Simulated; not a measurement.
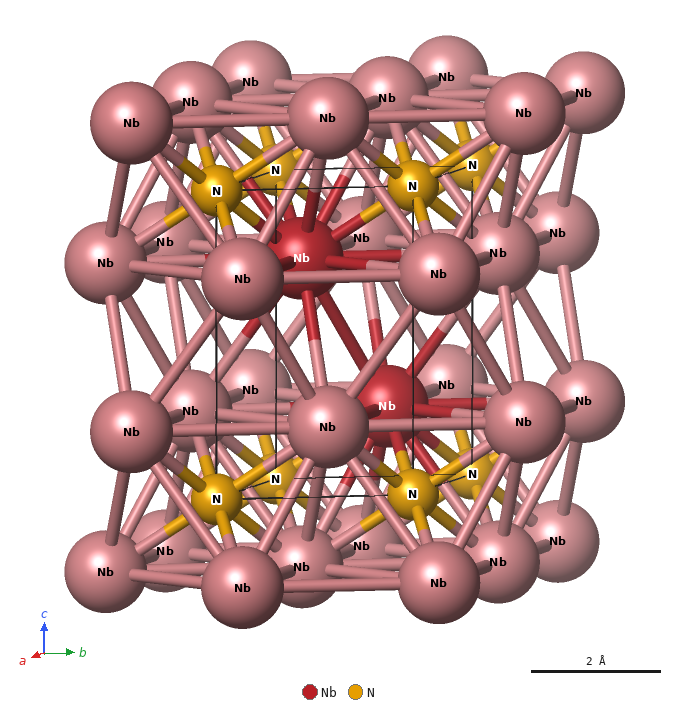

Crystal structure, ball-and-stick style, seen slightly off an axis. The wireframe shows the conventional unit cell. Atoms just outside the outline that bond to atoms inside are added, in fainter colours.

Nb2N, space group P-3m1 (No. 164), a = 3.142 Å, b = 3.142 Å, c = 4.845 Å, α = 90.00°, β = 90.00°, γ = 120.00°. The model was built from a structure listed in the Materials Project. Earlier steps of the study may have refined or changed the cell and positions. It went into a calculation with the program.

This one geometry was computed with an electronic-structure code (DFT, plane waves, PAW) at four levels of theory: LDA, PBE, r2SCAN and PBE with spin-orbit coupling.

Question: Which level gives the highest pressure at this volume, and what does that say about its equilibrium volume?

Answer: Highest: PBE (0.0 GPa) and PBE with spin-orbit coupling (0.0 GPa), which points to the largest equilibrium volume. Lowest, with the smallest volume: LDA (-11.4 GPa). Levels within 0.5 GPa of each other can't be told apart.

Question: How does the band gap change with the level of theory?

Answer: All levels give a metal.

Question: Collect the results in a table.

Answer:
| level | cutoff (eV) | k-mesh of the run's cell | gap (eV) | pressure (GPa) |
| --- | --- | --- | --- | --- |
| LDA | 420 | 18×18×10 | metal | -11.4 |
| PBE | 420 | 18×18×10 | metal | 0.0 |
| r2SCAN | 500 | 18×18×10 | metal | -1.7 |
| PBE with spin-orbit coupling | 420 | 18×18×10 | metal | 0.0 |

Gaps are taken on the k-mesh or band path of each run.

Wall time of the runs with 3 atoms in the input: LDA single point, 65 s; PBE single point, 78 s; r2SCAN single point, 1.7 min; PBE single point with spin-orbit coupling, 2.4 min. They ran on one thread of Arm Neoverse V1 or Intel Xeon at 2.7 GHz. Launch command: `dft run input.yaml --threads 1 --pin off --max-ram 2560MiB --backend cpu --events-out ev --progress --plain --runs-dir out`. This isn't a like-for-like benchmark. The hosts were shared, and the program was a development build.
